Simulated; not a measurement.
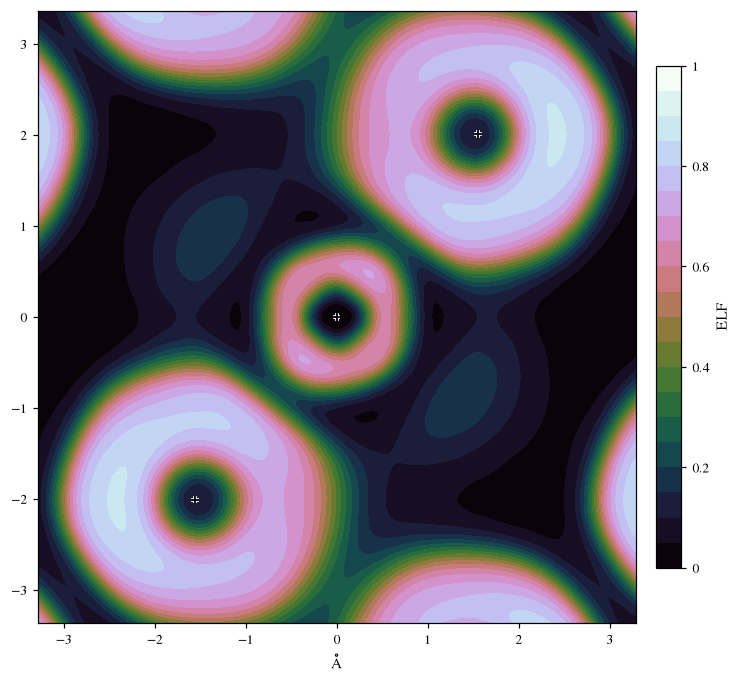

The electron localisation function on a plane through atoms (crosses mark nuclei in the plane).

All numbers below come from DFT PBE+D3(BJ), scalar-relativistic, plane waves, PAW.

Candidates:
A. TiSe2, a = 3.48 Å, b = 3.48 Å, c = 5.87 Å, α = 90.00°, β = 90.00°, γ = 120.00°. Space group P-3m1; computed without spin polarisation.
B. MoSe2 (slab), a = 3.26 Å, b = 3.28 Å, c = 32.70 Å, α = 90.00°, β = 90.00°, γ = 119.80°. Changed on purpose from its base cell (strain along x -0.008, atoms relaxed); computed without spin polarisation.

Q: Which system is this?

A: Candidate A: TiSe2 on the (110) plane of the conventional cell, which holds Ti and Se. Ti–Se (2.54 Å): the ELF is about 0.55 at the midpoint.

Timing: of two timed runs behind this (inputs of 3 atoms), the shorter took 34 s of wall time and the longer 1.7 min, on 1 to 4 threads of AMD EPYC 7R43 (Zen 3) or Arm Neoverse V1. The hosts were shared, so the times are rough. The program was a development build.
